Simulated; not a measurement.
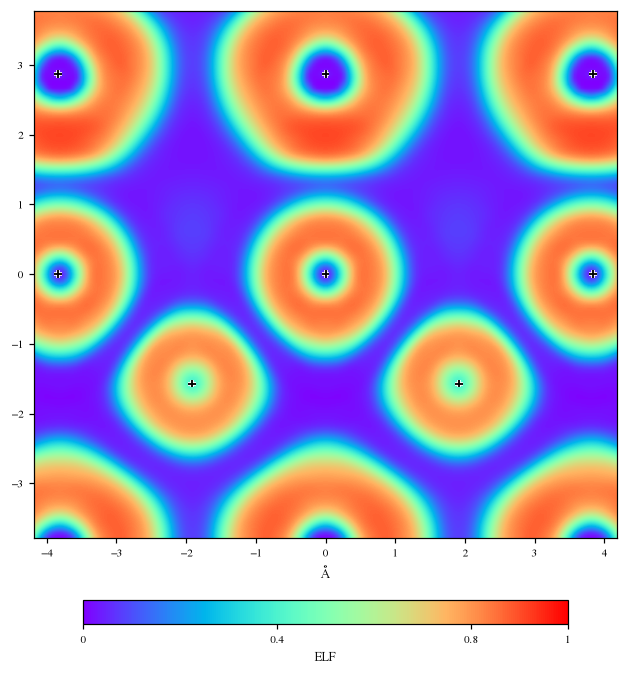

The electron localisation function on a plane through atoms (crosses mark nuclei in the plane).

Computed with DFT r2SCAN, scalar-relativistic, plane waves, PAW.

Candidates:
A. LuB₂Ru₃, a = 5.44 Å, b = 5.44 Å, c = 3.01 Å, α = 90.00°, β = 90.00°, γ = 120.00°. Space group P6/mmm; started from the LuB2Ru3 prototype; computed without spin polarisation.
B. LaSi₂Pt₂, a = 4.29 Å, b = 4.29 Å, c = 9.96 Å, α = 90.00°, β = 90.00°, γ = 90.00°. Space group I4/mmm; started from the ThCr2Si2 prototype; computed without spin polarisation.
C. GdSF, a = 3.84 Å, b = 3.84 Å, c = 6.86 Å, α = 90.00°, β = 90.00°, γ = 90.00°. Space group P4/nmm; started from the GdSF prototype; spin-polarised.

Which system is this?

Answer. Candidate C: GdSF on the (010) plane of the conventional cell, which holds Gd, S and F. Gd–F (2.48 Å): the ELF is about 0.10 at the midpoint: no localised pair shows between them. Gd–S (2.87 Å): the ELF peaks at about 0.90 in the valence shell of S, 0.9 Å from its nucleus, and drops to about 0.15 between the two atoms (no localised pair shows between them).

Cost: 3 timed runs behind this (inputs of 5 to 6 atoms) needed 40 to 43 s of wall time each, on 4 threads of Intel Xeon Platinum 8259CL (Skylake/Cascade Lake) or Intel Xeon Platinum 8488C (Sapphire Rapids). The hosts were shared, so the times are rough. The program was a development build.
